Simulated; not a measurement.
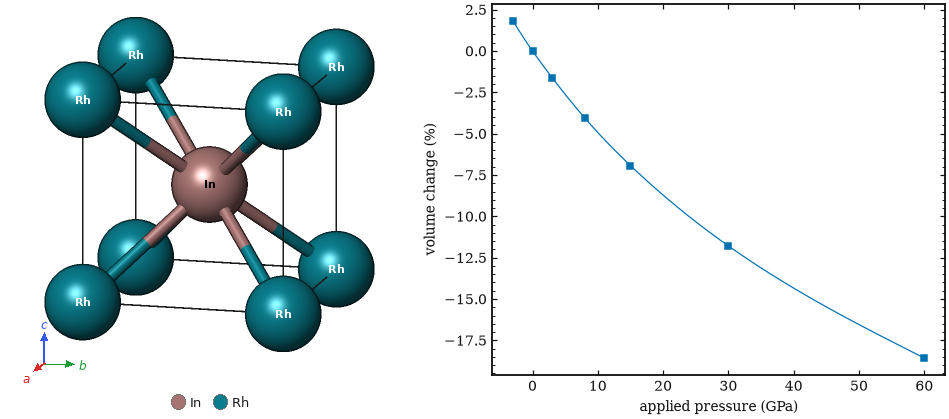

Plotted: volume change against applied pressure for InRh, space group Pm-3m (No. 221). The conventional cell is drawn beside the plot.

Structure:
```yaml
crystal:
  lattice:
    - [3.18920, 0.00000, 0.00000]
    - [0.00000, 3.18920, 0.00000]
    - [0.00000, 0.00000, 3.18920]
  atoms:
    - { symbol: In, position: [0.50000, 0.50000, 0.50000] }
    - { symbol: Rh, position: [0.00000, 0.00000, 0.00000] }
```

How it was computed, with an electronic-structure code: volume, enthalpy and cell of a crystal along a series of hydrostatic pressures at zero temperature, keeping its symmetry; changes are against the given cell; the k mesh follows the cell and the gap; plane waves with PAW datasets, Γ-centred k mesh; energies extrapolated to zero smearing. Level: PBEsol, no spin polarisation.

| setting | value |
| --- | --- |
| wave cutoff | 420 eV |
| occupations | Gaussian |
| k mesh at zero pressure | 14×14×14 |
| smearing width at zero pressure | 0.1 eV |

From this curve and the settings, what does the calculation give for the change of a and enthalpy change at the same points?

The change of a falls from 0.61 % at applied pressure −3 GPa to −6.62 % at 60 GPa. The enthalpy change rises from −0.31 eV/atom at applied pressure −3 GPa to 5.40 eV/atom at 60 GPa.

```csv
applied pressure (GPa),change of a (%),enthalpy change (eV/atom)
-3,0.61,-0.31
0,0.00,0.00
3,-0.54,0.30
8,-1.37,0.79
15,-2.36,1.46
30,-4.09,2.84
60,-6.62,5.40
```

Time and hardware: 7 timed runs behind this (inputs of 2 atoms) took 6.2 to 19 s of wall time each (median 14 s), on one thread of Arm Neoverse V1 or Arm Neoverse V2. Among them: PBEsol cell relaxation, 19 s. Launch command: `dft run input.yaml --threads 1 --pin off --max-ram 2560MiB --backend cpu --events-out ev --progress --plain --runs-dir out`. The hosts were shared with other jobs. The program was a development build.
